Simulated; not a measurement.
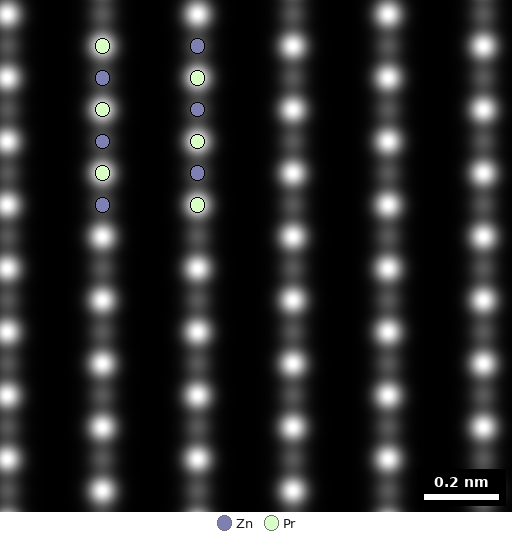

HAADF-like image of PrZn (Pm-3m, No. 221) along [221]. Simulation: incoherent imaging, intensity Z^1.7 per atom, probe width 0.62 Å, thin sample. The probe carries 15 % of its weight in a tail 2.5 times as wide. Structure used: the input geometry of an electronic-structure calculation (not necessarily at equilibrium).

Coloured dots in one corner mark the columns of the model.

Q: Interpret the image.

A: The columns repeat on a centred rectangular net of 1.74 × 5.21 Å (plane group c2mm). The brightest columns hold 1 Pr per repeat. The Zn columns make no clear peak of their own: they are too faint or too near a brighter column. The shortest distance between visible columns is 1.74 Å in projection (between Pr columns). Along the beam the structure repeats every 11.05 Å (by the cell; the image doesn't show it).

| column | atoms along the beam per repeat | peak brightness |
| --- | --- | --- |
| Pr | 1 Pr | 100 % |
| Zn | 1 Zn | 35 % |

Run time: the calculation behind this (2 atoms in its input) took 11 s on 2 threads (processor not recorded). The program was a development build.
